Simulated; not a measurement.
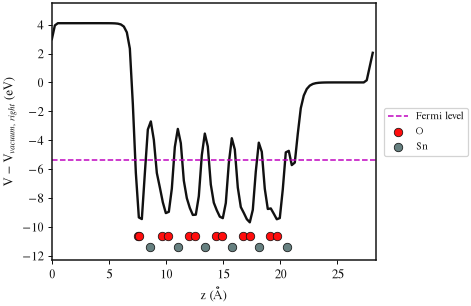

Plane-averaged electrostatic potential energy of an electron across the slab; circles at the bottom mark the heights of the atoms (positions after relaxation).

The input:

```
crystal:
  lattice:
    - [3.200710759, 0.0, 0.0]
    - [0.0, 4.760057525, 0.0]
    - [0.0, 0.0, 28.3553947793]
  atoms:
    - { symbol: O, position: [0.5, 0.8059582183, 0.2644999323] }
    - { symbol: O, position: [0.0, 0.3059582183, 0.2832543672] }
    - { symbol: Sn, position: [0.5, 0.5, 0.3158428696] }
    - { symbol: O, position: [0.0, 0.6940417817, 0.3484313719] }
    - { symbol: O, position: [0.5, 0.1940417817, 0.3671858068] }
    - { symbol: Sn, position: [0.0, 0.0, 0.3997743092] }
    - { symbol: O, position: [0.5, 0.8059582183, 0.4323628116] }
    - { symbol: O, position: [0.0, 0.3059582183, 0.4511172465] }
    - { symbol: Sn, position: [0.5, 0.5, 0.4837057488] }
    - { symbol: O, position: [0.0, 0.6940417817, 0.5162942512] }
    - { symbol: O, position: [0.5, 0.1940417817, 0.5350486861] }
    - { symbol: Sn, position: [0.0, 0.0, 0.5676371884] }
    - { symbol: O, position: [0.5, 0.8059582183, 0.6002256908] }
    - { symbol: O, position: [0.0, 0.3059582183, 0.6189801257] }
    - { symbol: Sn, position: [0.5, 0.5, 0.6515686281] }
    - { symbol: O, position: [0.0, 0.6940417817, 0.6841571304] }
    - { symbol: O, position: [0.5, 0.1940417817, 0.7029115653] }
    - { symbol: Sn, position: [0.0, 0.0, 0.7355000677] }
basis:
  ecutwfc: 500
kpoints:
  mp_grid: { grid: [8, 6, 1] }
hamiltonian:
  xc: r2scan
scf:
  occupations: { method: gaussian, width: 0.05 }
output:
  forces: true
  eigenvalues: true
  write_density: true
  write_potential: true
  elf: true
  volumetric_format: npy
relax:
  adjacent_minimum: "off"
  f_tol: 0.02
  max_steps: 60
efield:
  axis: 3
  dipole_correction: true
  ramp_width: 0.04
```

Run as:
```bash
dft run input.yaml --threads 2 --pin off --max-ram 5120MiB --backend cpu --events-out ev --progress --plain --runs-dir out
```

Question: Read off the work function of each face.

Answer: The work function is 5.39 eV at the right face and 9.49 eV at the left.

Question: How thick are slab and vacuum?

Answer: The outermost atoms are 13.1 Å apart, which leaves 15.3 Å of vacuum in a cell 28.4 Å high.

Question: Do the two faces differ, and what does that say about the slab's dipole?

Answer: The vacuum level is 4.10 eV higher at the left than at the right, so the slab carries a dipole along its normal; the ramp in the vacuum, at or near the edge of the plot, is the dipole correction that keeps each side flat.

Time and hardware: the r2SCAN relaxation behind this (18 atoms in its input) needed 19 min of wall time on 2 threads of Intel Xeon at 2.7 GHz, with a peak memory of 2.2 GiB. The host was shared, so the time is rough. The program was a development build.
